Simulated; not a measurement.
**Ni: one change and its effect**

System: Ni (Immm, 3 atoms in the cell).
Method of run 1: DFT, PBE, plane waves, PAW, Ueff = 1 eV on Ni d, spin-polarised.

The structure derives from a Materials Project entry. Text and figures count atoms from 1; the logs count them from 0 in places.

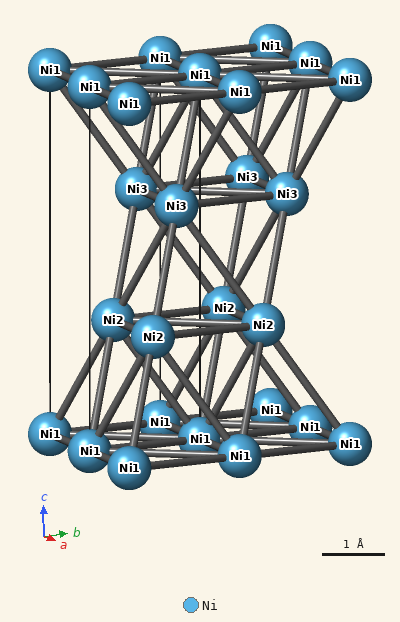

Fig. 1: The input geometry (ball-and-stick view of the reduced cell, repeated 2 × 2 × 1, seen slightly off an axis; atoms are numbered from 1 in the order of the input). Near neighbours in the crystal (not all of them lie inside the picture): Ni has 12 Ni at 2.43 to 2.53 Å.

Input, run 1:
```yaml
crystal:
  lattice:
    - [4.2142064834, -1.53e-08, -0.000694243]
    - [-2.16e-08, 5.9597880385, -0.0002623622]
    - [-2.1073137298, -5.62398e-05, 1.2670719468]
  atoms:
    - { symbol: Ni, position: [0.0, 0.0, 0.0], spin: 0.74 }
    - { symbol: Ni, position: [0.3333333333, 0.6666666667, 0.0], spin: 0.74 }
    - { symbol: Ni, position: [0.6666666667, 0.3333333333, 0.0], spin: 0.74 }
basis:
  ecutwfc: 420
kpoints:
  mp_grid: { grid: [8, 6, 26] }
hamiltonian:
  xc: pbe
  hubbard: { sites: [{ species: Ni, l: d, u_eff: 1.0 }], double_counting: amf }
scf:
  occupations: { method: gaussian, width: 0.1 }
output:
  forces: true
  eigenvalues: true
  stress: true
magnetization:
  spin_polarized: true
```

Command:
```bash
dft run input.yaml --threads 4 --pin off --max-ram 8192MiB --backend cpu --events-out ev --progress --plain --runs-dir out
```

Hardware: 4 threads of Arm Neoverse V1, 24 GiB of memory available, shared host.

Output, shortened to warnings, some set-up lines, iterations and results (run 1):
```
Basis set: ecut = 420 eV, 605 PW (Γ), exchange–correlation on 60×80×36 points (8 copies of the dense FFT grid, shifted against one another)
Symmetry: 6 space group operations
k-points: 628 of 1248
Initial density: superposition of atomic densities (chi_scale 0.1, normalization cell)
[...]
SCF iter   1: F=—  HF=-17519.082204 eV  |F-HF|=—  |Δ(HF+E_count)|=         —  Δρ=1.79e-2 (↑1.79e-2 ↓1.76e-2)  dr2=9.37e-2  dr2_m=2.45e-2  M=1.875 μB ∫|m|=1.958 μB  β_m=0.30  …
SCF iter   2: F=—  HF=-17519.113937 eV  |F-HF|=—  |Δ(HF+E_count)|=   3.17e-2  Δρ=1.31e-2 (↑1.24e-2 ↓1.31e-2)  dr2=3.56e-2  dr2_m=1.75e-2  M=1.874 μB ∫|m|=1.990 μB  β_m=0.30  …
SCF iter   3: F=—  HF=-17519.131343 eV  |F-HF|=—  |Δ(HF+E_count)|=   1.74e-2  Δρ=8.07e-3 (↑8.07e-3 ↓7.36e-3)  dr2=1.01e-2  dr2_m=1.20e-2  M=1.868 μB ∫|m|=2.012 μB  β_m=0.30  …
SCF iter   4: F=—  HF=-17519.141119 eV  |F-HF|=—  |Δ(HF+E_count)|=   9.78e-3  Δρ=5.79e-3 (↑5.79e-3 ↓5.57e-3)  dr2=9.26e-4  dr2_m=9.03e-3  M=1.870 μB ∫|m|=2.036 μB  β_m=0.30  …
SCF iter   5: F=—  HF=-17519.148915 eV  |F-HF|=—  |Δ(HF+E_count)|=   7.80e-3  Δρ=5.62e-3 (↑4.51e-3 ↓5.62e-3)  dr2=1.54e-4  dr2_m=7.44e-3  M=1.875 μB ∫|m|=2.060 μB  β_m=1.00  …
[... 7 lines ...]
SCF iter  13: F=—  HF=-17519.166985 eV  |F-HF|=—  |Δ(HF+E_count)|=   1.15e-5  Δρ=3.87e-4 (↑1.68e-4 ↓3.87e-4)  dr2=5.18e-5  dr2_m=3.70e-6  M=1.921 μB ∫|m|=2.190 μB  β_m=0.49  …
SCF iter  14: F=—  HF=-17519.166976 eV  |F-HF|=—  |Δ(HF+E_count)|=   8.56e-6  Δρ=1.77e-4 (↑6.32e-5 ↓1.77e-4)  dr2=9.54e-6  dr2_m=1.01e-6  M=1.921 μB ∫|m|=2.190 μB  β_m=0.75  …
SCF iter  15: F=—  HF=-17519.166975 eV  |F-HF|=—  |Δ(HF+E_count)|=   1.55e-6  Δρ=4.20e-5 (↑1.53e-5 ↓4.20e-5)  dr2=5.24e-7  dr2_m=5.79e-8  M=1.921 μB ∫|m|=2.191 μB  β_m=0.68  …
SCF iter  16: F=-17519.166975 eV  HF=-17519.166975 eV  |F-HF|=5.13e-9  |Δ(HF+E_count)|=   8.31e-8  Δρ=5.08e-6 (↑1.81e-6 ↓5.08e-6)  dr2=6.67e-9  dr2_m=1.36e-9  M=1.921 μB …
SCF 1 converged in 16 iterations: F = -17519.166975 eV  dr2 = 6.67e-9
SCF converged after 16 iterations
Magnetization: 1.9205 μB (27.9603 up, 26.0397 down)
Absolute magnetization: 2.1932 μB (∫|ρ↑−ρ↓|, with the PAW one-centre terms)
Spin contamination: 0.0235 ħ² per cell (⟨S²⟩ above its minimum at these occupations)
Per-site moments (μB) at R_I (Å): [(0.679761164347183, 1.003642728253111), (0.6797611643471823, 1.0036427282531108), (0.6797611643471823, 1.0036427282531108)]
Free energy (F): -17519.166975 eV
Harris-Foulkes:  -17519.166975 eV  (|F-HF|=5.13e-9)
Internal energy: -17519.144475 eV  (E = F + TS)
E sigma→0 (E₀):  -17519.155725 eV
Entropy (-TS):   -0.022499 eV (-7.500 meV/atom)
Fermi energy:    18.796640 eV
--- Per-component energies (eV) ---
  E_band       = -824.355372
  E_kinetic    = 847.863936
  E_local      = -10186.398423  (includes V_loc(G=0)·N_el)
  E_nonlocal   = 1905.693145
  E_hartree    = 4255.512028
  E_xc         = -255.238510
  E_vxc        = -329.187530  (∫ρ·V_xc dr)
  E_hubbard    = -0.039037  (on-site DFT+U / exact-exchange correction)
  E_vhub       = -0.078077  (the Hubbard potential's part of the band-sum identity)
  E_paw        = -4887.977412  (= ΣΔE_a)
  E_vpaw       = -1573.284608  (= ΣTr[D̂ρ^β])
  E_aug_tail   = 0.001404  (compensation charges beyond the density's cutoff)
  E_ewald      = -9198.561606
  E_smearing   = -0.022499  (= −TS)
  E_closure    = -0.000000  (closes the sum)
  Σ components = -17519.166975   (vs F -17519.166975, Δ=0.00e0)
DFT+U double counting: amf (around mean field; hamiltonian.hubbard.double_counting)
--- Forces (eV/Å), atoms counted from 1 ---
  atom   1  Ni     0.00000000     0.00000000     0.00000000
  atom   2  Ni     0.00000000     0.00000000     0.00000000
  atom   3  Ni    -0.00000000    -0.00000000     0.00000000
  max |Σ_I F_I| component: 9.86e-27 eV/Å
--- Stress (GPa, compression-positive) ---
        8.522891      -1.703347      -0.017042
       -1.703346       9.559452      -0.003524
       -0.017050      -0.003530       0.512428
  P = ⅓ Tr σ = 6.1983 GPa (61.983 kbar)
Occupation matrices written to [file]
```

Run 2 used a changed input.

The two runs side by side:

| quantity | run 1 | run 2 |
| --- | --- | --- |
| outcome | converged | converged |
| free energy per atom (eV) | −5839.7223 | −5839.7121 |
| energy per atom, smearing taken to zero (eV) | −5839.7186 | −5839.7079 |
| gap on the mesh (eV) | 0.00 | 0.00 |
| net moment of the cell (μB) | 1.92 | 1.90 |
| absolute moment of the cell (μB) | 2.19 | 2.16 |
| pressure (GPa) | 6.20 | 5.96 |
| largest force (eV/Å) | 0.000 | 0.000 |
| SCF iterations | 16 | 11 |
| irreducible k-points | 628 | 628 |
| plane waves at Γ | 605 | 605 |
| wall time (shared host) | 58 s | 41 s |

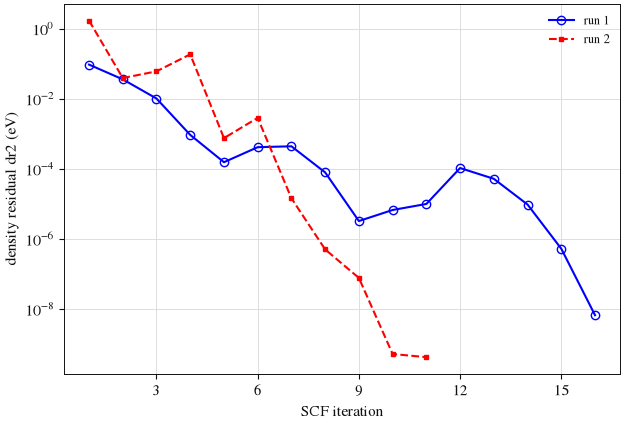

Fig. 2: Convergence of the two runs: density residual dr2 against the SCF iteration. Run 1 takes 16 iterations in all, and run 2 takes 11.

Which change of the input explains these differences?

The change (lines with − go, lines with + come):
```diff
-  hubbard: { sites: [{ species: Ni, l: d, u_eff: 1.0 }], double_counting: amf }
+  populations: true
```

The total energies belong to different models, so their difference says nothing on which is more stable or more accurate. The pressure goes from 6.20 to 5.96 GPa. The SCF takes 11 iterations against 16.

Output, shortened to warnings, some set-up lines, iterations and results (run 2):
```
Basis set: ecut = 420 eV, 605 PW (Γ), exchange–correlation on 60×80×36 points (8 copies of the dense FFT grid, shifted against one another)
Symmetry: 6 space group operations
k-points: 628 of 1248
Initial density: superposition of atomic densities (chi_scale 0.1, normalization cell)
[...]
SCF iter   1: F=—  HF=-17516.711302 eV  |F-HF|=—  |Δ(HF+E_count)|=         —  Δρ=8.30e-2 (↑1.40e-2 ↓8.30e-2)  dr2=1.69e0  dr2_m=3.87e-1  M=2.480 μB ∫|m|=2.624 μB  β_m=0.30  …
SCF iter   2: F=—  HF=-17516.482867 eV  |F-HF|=—  |Δ(HF+E_count)|=   2.28e-1  Δρ=2.43e-2 (↑2.43e-2 ↓1.77e-2)  dr2=3.88e-2  dr2_m=8.66e-2  M=2.274 μB ∫|m|=2.452 μB  β_m=0.32  …
SCF iter   3: F=—  HF=-17517.479313 eV  |F-HF|=—  |Δ(HF+E_count)|=   9.96e-1  Δρ=1.82e-2 (↑1.82e-2 ↓1.02e-2)  dr2=6.01e-2  dr2_m=1.93e-2  M=2.173 μB ∫|m|=2.374 μB  β_m=0.56  …
SCF iter   4: F=—  HF=-17518.839829 eV  |F-HF|=—  |Δ(HF+E_count)|=    1.36e0  Δρ=2.05e-2 (↑1.17e-2 ↓2.05e-2)  dr2=1.84e-1  dr2_m=8.69e-3  M=1.995 μB ∫|m|=2.238 μB  β_m=0.62  …
SCF iter   5: F=—  HF=-17519.100478 eV  |F-HF|=—  |Δ(HF+E_count)|=   2.61e-1  Δρ=1.87e-3 (↑1.87e-3 ↓1.56e-3)  dr2=7.49e-4  dr2_m=3.74e-4  M=1.945 μB ∫|m|=2.198 μB  β_m=0.67  …
SCF iter   6: F=—  HF=-17519.129976 eV  |F-HF|=—  |Δ(HF+E_count)|=   2.95e-2  Δρ=3.15e-3 (↑9.49e-4 ↓3.15e-3)  dr2=2.83e-3  dr2_m=5.17e-4  M=1.912 μB ∫|m|=2.171 μB  β_m=0.67  …
SCF iter   7: F=—  HF=-17519.136275 eV  |F-HF|=—  |Δ(HF+E_count)|=   6.30e-3  Δρ=2.76e-4 (↑7.17e-5 ↓2.76e-4)  dr2=1.44e-5  dr2_m=7.07e-6  M=1.899 μB ∫|m|=2.160 μB  β_m=0.78  …
SCF iter   8: F=—  HF=-17519.136330 eV  |F-HF|=—  |Δ(HF+E_count)|=   5.50e-5  Δρ=4.31e-5 (↑1.07e-5 ↓4.31e-5)  dr2=5.01e-7  dr2_m=8.97e-8  M=1.898 μB ∫|m|=2.158 μB  β_m=0.76  …
SCF iter   9: F=—  HF=-17519.136330 eV  |F-HF|=—  |Δ(HF+E_count)|=   3.16e-7  Δρ=1.78e-5 (↑3.41e-6 ↓1.78e-5)  dr2=7.70e-8  dr2_m=1.78e-8  M=1.898 μB ∫|m|=2.158 μB  β_m=0.88  …
SCF iter  10: F=—  HF=-17519.136330 eV  |F-HF|=—  |Δ(HF+E_count)|=   6.36e-8  Δρ=1.93e-6 (↑2.05e-7 ↓1.93e-6)  dr2=5.21e-10  dr2_m=2.76e-10  M=1.898 μB ∫|m|=2.158 μB  β_m=0.92 …
SCF iter  11: F=-17519.136330 eV  HF=-17519.136330 eV  |F-HF|=3.31e-10  |Δ(HF+E_count)|=  5.82e-11  Δρ=9.96e-7 (↑5.37e-7 ↓9.96e-7)  dr2=4.23e-10  dr2_m=1.91e-11  M=1.898 μB …
SCF 1 converged in 11 iterations: F = -17519.136330 eV  dr2 = 4.23e-10
SCF converged after 11 iterations
Magnetization: 1.8975 μB (27.9488 up, 26.0512 down)
Absolute magnetization: 2.1606 μB (∫|ρ↑−ρ↓|, with the PAW one-centre terms)
Spin contamination: 0.0197 ħ² per cell (⟨S²⟩ above its minimum at these occupations)
Per-site moments (μB) at R_I (Å): [(0.6710312939620098, 1.003642728253111), (0.67103129396201, 1.0036427282531108), (0.6710312939620101, 1.0036427282531108)]
Free energy (F): -17519.136330 eV
Harris-Foulkes:  -17519.136330 eV  (|F-HF|=3.31e-10)
Internal energy: -17519.110946 eV  (E = F + TS)
E sigma→0 (E₀):  -17519.123638 eV
Entropy (-TS):   -0.025384 eV (-8.461 meV/atom)
Fermi energy:    18.779715 eV
--- Per-component energies (eV) ---
  E_band       = -824.056358
  E_kinetic    = 847.940080
  E_local      = -10186.897390  (includes V_loc(G=0)·N_el)
  E_nonlocal   = 1905.851649
  E_hartree    = 4255.901235
  E_xc         = -255.222844
  E_vxc        = -329.167752  (∫ρ·V_xc dr)
  E_paw        = -4888.123479  (= ΣΔE_a)
  E_vpaw       = -1573.589527  (= ΣTr[D̂ρ^β])
  E_aug_tail   = 0.001409  (compensation charges beyond the density's cutoff)
  E_ewald      = -9198.561606
  E_smearing   = -0.025384  (= −TS)
  E_closure    = -0.000000  (closes the sum)
  Σ components = -17519.136330   (vs F -17519.136330, Δ=0.00e0)
--- Forces (eV/Å), atoms counted from 1 ---
  atom   1  Ni     0.00000000     0.00000000     0.00000000
  atom   2  Ni     0.00000000     0.00000000     0.00000000
  atom   3  Ni     0.00000000     0.00000000    -0.00000000
  max |Σ_I F_I| component: 1.40e-26 eV/Å
--- Stress (GPa, compression-positive) ---
        8.330851      -1.779049      -0.000288
       -1.779049       9.453340       0.000974
       -0.000288       0.000975       0.091614
  P = ⅓ Tr σ = 5.9586 GPa (59.586 kbar)
--- Löwdin populations: 3 sites ---
  site symbol       q [e]    m [muB]
     0     Ni     17.7788     0.6614
     1     Ni     17.7788     0.6614
     2     Ni     17.7788     0.6614
  spilling = 0.012290 (of n_electrons = 54.000000)
```
